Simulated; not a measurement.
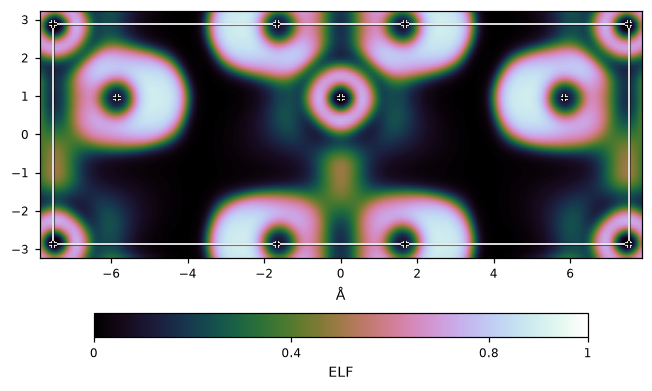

The ELF on a plane through atoms (crosses mark nuclei in the plane).

Theory: DFT PBE, scalar-relativistic, plane waves, PAW.

Candidates:
A. WSe$_{2}$, a = 3.32 Å, b = 3.32 Å, c = 15.04 Å, α = 90.00°, β = 90.00°, γ = 120.00°. Space group P6₃/mmc; a cell that goes back to a database of computed crystals (as listed there, or changed since), not necessarily the ambient phase.
B. Sn, a = 6.35 Å, b = 6.35 Å, c = 3.45 Å, α = 90.00°, β = 90.00°, γ = 90.00°. Space group I4₁/amd; a structure from a database of computed crystals, not necessarily the ambient phase; changed on purpose from its base cell (strain +0.080 along x and y, +0.080 along z, atoms carried along); computed pressure about −6 GPa in this cell.
C. ZrSi, a = 3.77 Å, b = 9.96 Å, c = 3.77 Å, α = 90.00°, β = 90.00°, γ = 90.00°. Space group Cmcm.

Which candidate gave the map?

Answer. Candidate A: WSe$_{2}$ on the (110) plane of the conventional cell, which holds W and Se. W–Se (2.55 Å): the ELF is about 0.55 at the midpoint.

Wall times: PBE single point (2 atoms), 13 s on one thread; PBE cell relaxation (2 runs, 4 to 6 atoms), 85 s to 2 min each on 1 to 2 threads. They ran on various Arm Neoverse and Intel Xeon processors. Each time covers all that its run computed. The hosts were shared, and the program was a development build.
